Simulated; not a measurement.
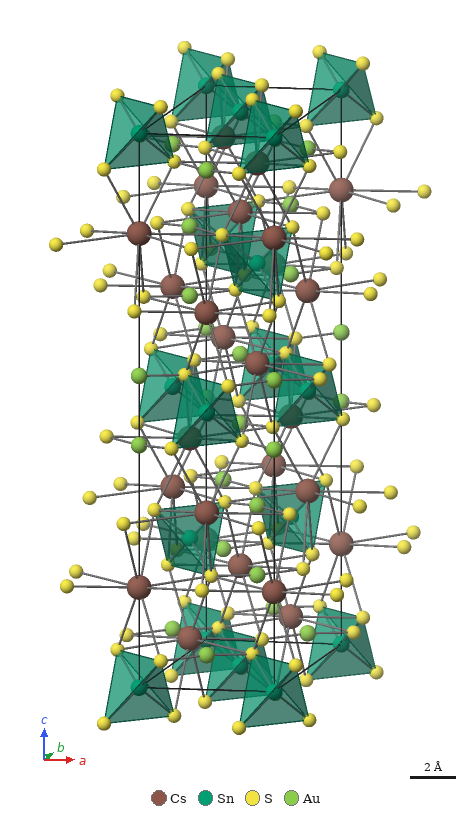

The figure gives a polyhedral picture of the atoms, viewed slightly off an axis. Thin lines show the conventional unit cell, with boundary atoms drawn in all their periodic places. Some atoms of the next cells are drawn as well.

The composition is Cs2SnAu2S4.

**What is Sn bonded to?**

Four S in a distorted tetrahedral arrangement at about 2.4 Å.

**What lies around S?**

Each S has four Cs, one Sn and one Au (about 3.6 to 4.0 Å to Cs, 2.4 Å to Sn, 2.3 Å to Au).

**Does the bonding give isolated units, chains, sheets or a framework?**

With all bonds counted the structure is a three-dimensional framework. Leaving out the bonds to Cs, what remains is SnAu2S4 chains along [100].

Starting structure: a structure listed in the Materials Project. Earlier steps of the study may have refined or changed the cell and positions. The program was used for an electronic-structure calculation on it.

The run behind this (18 atoms in its input) took 14 s on one NVIDIA H100 GPU, with 4 threads of AMD EPYC 7R13 (Zen 3). The host was shared, so the time is rough. The program was a development build.
